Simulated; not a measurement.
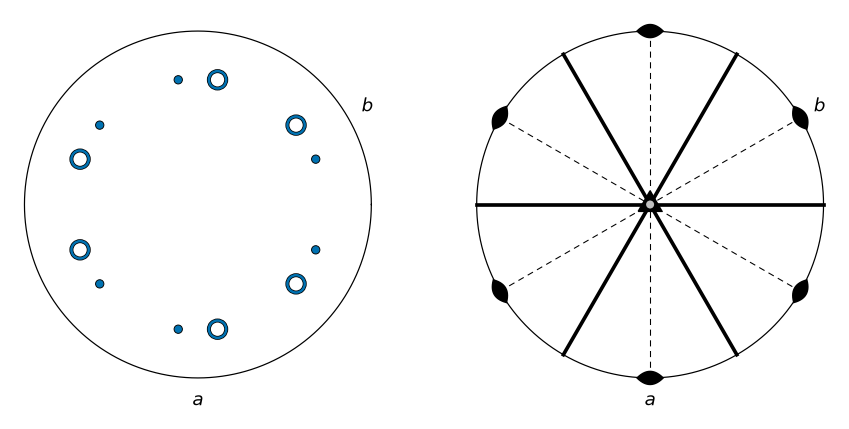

Stereographic projection: filled dots lie in the upper hemisphere, open rings in the lower; heavy lines are mirror planes (a heavy rim: a mirror in the plane of the page); lens, triangle, square and hexagon are 2-, 3-, 4- and 6-fold axes, a lens in an open square is −4, a triangle in an open hexagon −6; thin dashed diameters join the ends of axes that lie in the page; a small open circle marks inversion. The c axis points at the viewer. Left: one general form; right: the symmetry elements. Computed from the symmetry operations of a computed or model structure of composition NiBr2.

Identify the point group and its elements.

Answer. -3m (D3d), order 12, trigonal system: one threefold axis, three twofold axes, three mirror planes, an inversion centre.

Can such a crystal be piezoelectric, pyroelectric or chiral?

Answer. It is centrosymmetric, so neither piezoelectric nor pyroelectric; it is not chiral.

Run time: the run behind this (3 atoms in its input) needed 3 min (wall time) on one thread (processor not recorded). The program was a development build.
